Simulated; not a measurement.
# Calculations on InP3

Part 1: Relaxation

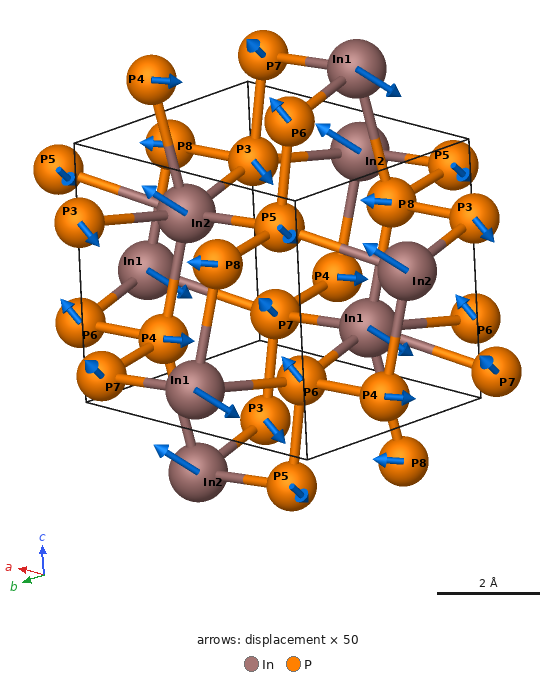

A relaxation of solid InP3 (set up in R-3m). The starting structure is drawn; blue arrows show the displacements (the part carried along by the change of the cell is left out), 50 times their true length.

Style: ball-and-stick. Shown: the cell of the calculation, from a free direction.

Level of theory: DFT PBEsol, scalar-relativistic, plane waves, PAW. Settings: plane-wave cutoff 420 eV; k-point mesh 6 × 6 × 6; occupations gaussian; smearing width 0.1 eV; no spin polarisation; cell and atoms relaxed; force threshold 0.005 eV/Å; at most 80 steps.

**Which element moves most?**

Indium: up to 0.022 Å, against 0.013 Å for phosphorus.

**What happened in the run?**

The largest moves relative to the cell, 0.022 Å, are those of In1 and In2. In2 goes along [1 1 1]. By element the largest moves are In 0.022 Å, P 0.013 Å. The volume changes by −1.0 %, with a = b = c 5.418 → 5.400 Å (−0.3 %). Near-neighbour distances that change, for instance: In1–P6 2.898 → 2.867 Å, P3–P7 2.205 → 2.214 Å. The space group stays R-3m (No. 166). The energy falls by 1.2 meV per atom in 3 accepted moves (4 points after the start). The largest force component goes from 0.17 to 0.0032 eV/Å. Pressure: −0.15 GPa at the start and 0.01 GPa at the end. The SCF was repeated once at an unchanged geometry on a basis and grid sized afresh for the cell, which shifted the energy by less than 0.05 meV per atom at most.

Part 2: Relaxation

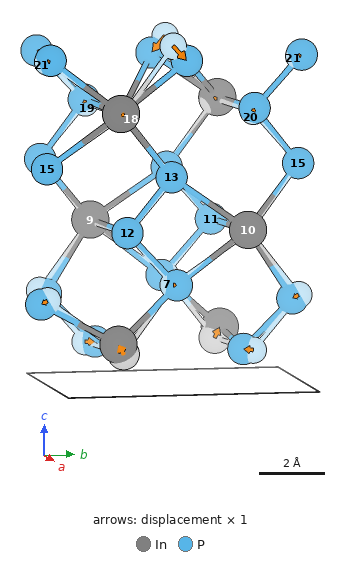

A relaxation of a slab of composition InP3 (cut from the R-3m phase). The starting structure is drawn faded, the final one solid; orange arrows show the displacements, at their true length.

The picture is a ball-and-stick view of the cell of the calculation, outlined in the plane, without the vacuum (origin shifted), seen slightly off an axis.

Case: (1 1 0) slab, atoms relaxed. The slab is the (1 1 0) face of InP3.

Method: DFT PBEsol, scalar-relativistic, plane waves, PAW.

Input file:
```yaml
crystal:
  lattice:
    - [5.3996121304, 0.0, 0.0]
    - [0.5754330397, 7.8158565977, 0.0]
    - [0.0, 0.0, 24.4862865584]
  atoms:
    - { symbol: In, position: [0.7267210885, 0.2267210885, 0.3062938916] }
    - { symbol: In, position: [0.2732789115, 0.7732789115, 0.3062938916] }
    - { symbol: P, position: [0.758807372, 0.7052891173, 0.3062938916] }
    - { symbol: P, position: [0.241192628, 0.2947108827, 0.3062938916] }
    - { symbol: P, position: [0.2052891173, 0.4820482447, 0.3740327779] }
    - { symbol: P, position: [0.7947108827, 0.5179517553, 0.3740327779] }
    - { symbol: P, position: [0.2052891173, 0.9820482447, 0.3902720397] }
    - { symbol: P, position: [0.7947108827, 0.0179517553, 0.3902720397] }
    - { symbol: In, position: [0.7267210885, 0.7267210885, 0.458010926] }
    - { symbol: In, position: [0.2732789115, 0.2732789115, 0.458010926] }
    - { symbol: P, position: [0.758807372, 0.2052891173, 0.458010926] }
    - { symbol: P, position: [0.241192628, 0.7947108827, 0.458010926] }
    - { symbol: P, position: [0.2052891173, 0.9820482447, 0.5257498123] }
    - { symbol: P, position: [0.7947108827, 0.0179517553, 0.5257498123] }
    - { symbol: P, position: [0.2052891173, 0.4820482447, 0.541989074] }
    - { symbol: P, position: [0.7947108827, 0.5179517553, 0.541989074] }
    - { symbol: In, position: [0.7267210885, 0.2267210885, 0.6097279603] }
    - { symbol: In, position: [0.2732789115, 0.7732789115, 0.6097279603] }
    - { symbol: P, position: [0.758807372, 0.7052891173, 0.6097279603] }
    - { symbol: P, position: [0.241192628, 0.2947108827, 0.6097279603] }
    - { symbol: P, position: [0.2052891173, 0.4820482447, 0.6774668466] }
    - { symbol: P, position: [0.7947108827, 0.5179517553, 0.6774668466] }
    - { symbol: P, position: [0.2052891173, 0.9820482447, 0.6937061084] }
    - { symbol: P, position: [0.7947108827, 0.0179517553, 0.6937061084] }
basis:
  ecutwfc: 420
kpoints:
  mp_grid: { grid: [7, 5, 1] }
hamiltonian:
  xc: pbesol
scf:
  occupations: { method: gaussian, width: 0.1 }
output:
  forces: true
  eigenvalues: true
relax:
  adjacent_minimum: "off"
  f_tol: 0.02
  max_steps: 60
efield:
  axis: 3
  dipole_correction: true
  ramp_width: 0.04
```

Run as
```bash
dft run input.yaml --threads 2 --pin off --max-ram 5120MiB --backend cpu --events-out ev --progress --plain --runs-dir out
```

Q: Which element moves most?

A: Phosphorus: up to 0.68 Å, against 0.39 Å for indium.

Q: Describe the change and its energy.

A: The largest moves relative to the layer's centre, 0.68 Å, are those of P23 and P24. P23 goes at 44° to the normal (−c side). Largest moves by element: P 0.68 Å, In 0.39 Å. The lattice vectors keep their values. Near-neighbour distances that change, for instance: P19–P24 3.216 → 2.547 Å, In17–P23 3.722 → 3.199 Å, P3–P8 3.216 → 2.893 Å, In1–P6 2.867 → 2.682 Å. Among the angles between lasting bonds that change: P14–In17–P24 102.5° → 85.1°, In18–P23–P24 99.9° → 83.5°, P4–In1–P6 91.3° → 106.8°. Over 10 accepted moves (11 points after the start) the energy falls by 1.443 eV per cell of the calculation. Largest force component: 2.5 eV/Å at the start, 0.017 eV/Å at the end. The line search rejected the trial step at point 9 of the run, counted from 0. The forces were under the threshold at step 7 (counted from 0), but the run went on from there. Cost: 28 min on 2 threads of Intel(R) Xeon(R) Platinum 8259CL CPU @ 2.50GHz (Skylake/Cascade Lake), with other jobs on the host, peak memory 2.7 GiB.

Part 3: A change

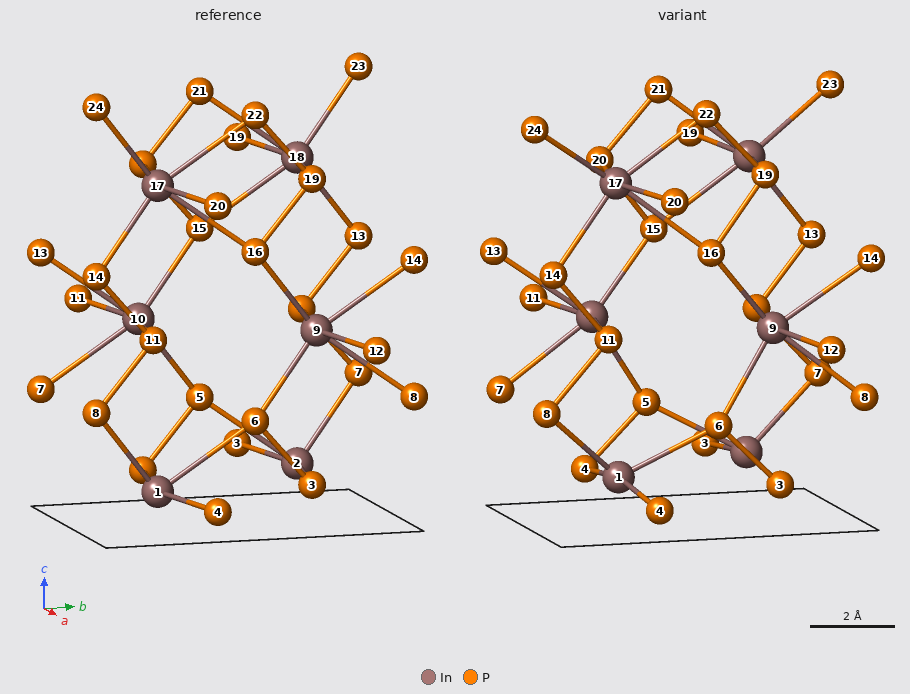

Left: a (1 1 0) slab of InP₃ as cut from the relaxed bulk. Right: the same structure after one change, at the same scale. A ball-and-stick model of the cell of the calculation, outlined in the plane, without the vacuum, seen slightly off an axis.

Level of theory: DFT PBEsol, scalar-relativistic, plane waves, PAW. Settings: plane-wave cutoff 420 eV; occupations gaussian; smearing width 0.1 eV; no spin polarisation. The k-mesh is chosen for each cell (7×5×9, 7×5×1).

The atoms of the slab are relaxed at the bulk's in-plane cell.

Question: And its effect?

Answer: The surface energy (mean of the two faces) falls from 1.30 to 1.02 J/m². The top spacing, between the P2 and P2 planes, goes from 0.40 to -0.13 Å (−132.6 %), the bottom one (In2P2 to P2) from 1.66 to 1.38 Å (−16.9 %). The work function of the top face goes from 5.33 to 5.09 eV. The cell doesn't change. The largest moves relative to the layer's centre, 0.68 Å, are those of P23 and P24. P24 goes at 44° to the normal (−c side). By element the largest moves are P 0.68 Å, In 0.39 Å. Some distances before and after: In–P 3.722 → 3.199 Å, In–P 2.867 → 2.682 to 2.916 Å, P–P 2.214 → 2.066 to 2.315 Å, In–P 2.637 → 2.570 to 2.690 Å.
